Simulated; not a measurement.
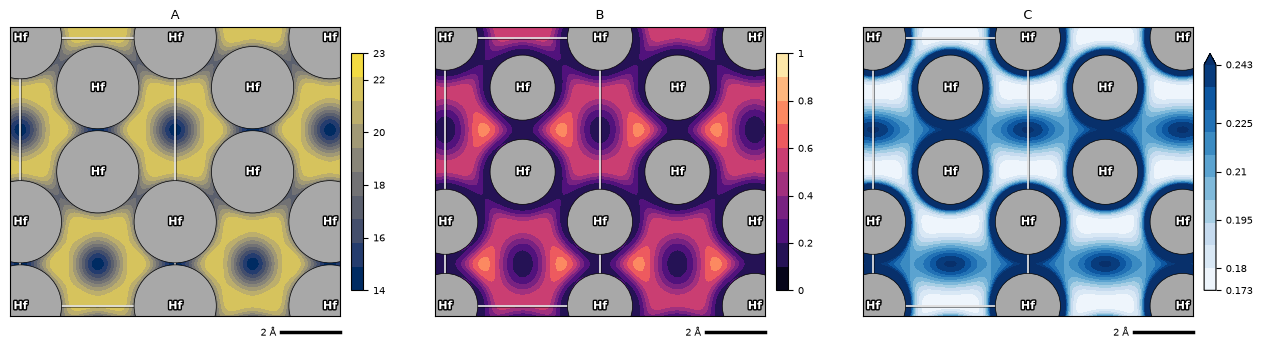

Hf2Si: 3 fields on the (11̄0) plane of the conventional cell, with unlabelled colour scales. Grey discs cover the atomic cores.

Space group I4/mcm; a structure from a database of computed crystals, not necessarily the ambient phase; changed on purpose from its base cell (biaxial strain in the a-b plane, c and atoms relaxed: -2.0 %); computed pressure about 4 GPa in this cell.

Method: DFT PBEsol, scalar-relativistic, plane waves, PAW.

Input

```
crystal:
  lattice:
    - [6.3804388394, 0.0, 0.0]
    - [0.0, 6.3804388394, 0.0]
    - [0.0, 0.0, 5.2049338484]
  atoms:
    - { symbol: Hf, position: [0.1567471515, 0.3432528485, 0.0] }
    - { symbol: Hf, position: [0.8432528485, 0.3432528485, 0.5] }
    - { symbol: Hf, position: [0.8432528485, 0.6567471515, 0.0] }
    - { symbol: Hf, position: [0.1567471515, 0.6567471515, 0.5] }
    - { symbol: Hf, position: [0.6567471515, 0.8432528485, 0.5] }
    - { symbol: Hf, position: [0.3432528485, 0.8432528485, 0.0] }
    - { symbol: Hf, position: [0.3432528485, 0.1567471515, 0.5] }
    - { symbol: Hf, position: [0.6567471515, 0.1567471515, 0.0] }
    - { symbol: Si, position: [0.0, 0.0, 0.25] }
    - { symbol: Si, position: [0.0, 0.0, 0.75] }
    - { symbol: Si, position: [0.5, 0.5, 0.75] }
    - { symbol: Si, position: [0.5, 0.5, 0.25] }
basis:
  ecutwfc: 420
kpoints:
  mp_grid: { grid: [6, 6, 8] }
hamiltonian:
  xc: pbesol
scf:
  occupations: { method: gaussian, width: 0.1 }
output:
  forces: true
  stress: true
  eigenvalues: true
  write_density: true
  write_potential: true
  elf: true
  volumetric_format: npy
relax:
  adjacent_minimum: "off"
  f_tol: 0.008
  max_steps: 40
  cell: { stress_tol: 0.015, fix: [a, b, gamma] }
```

Launched as:

```sh
dft run input.yaml --threads 1 --pin off --max-ram 2560MiB --backend cpu --events-out ev --progress --plain --runs-dir out
```

Below, planes, directions and counts refer to the conventional cell (a = 6.38 Å, b = 6.38 Å, c = 5.21 Å, α = 90.00°, β = 90.00°, γ = 90.00°).

> The panels show electron localisation function, electrostatic potential energy of an electron and valence pseudo-density in some order. Assign them.

Panel A: electrostatic potential energy of an electron (low next to the atoms, rising into the space between them). Panel B: electron localisation function. Panel C: valence pseudo-density. From the grid: Hf–Hf (3.10 Å): ρ at the midpoint is about 0.19 e/Å³; the ELF is about 0.20 at the midpoint; no localised pair shows between them.

Timing: the PBEsol cell relaxation behind this (12 atoms in its input) took 3.3 min of wall time on one thread of Intel Xeon 6975P-C (Granite Rapids), with a peak memory of 1.2 GiB. The host was shared, and the program was a development build.
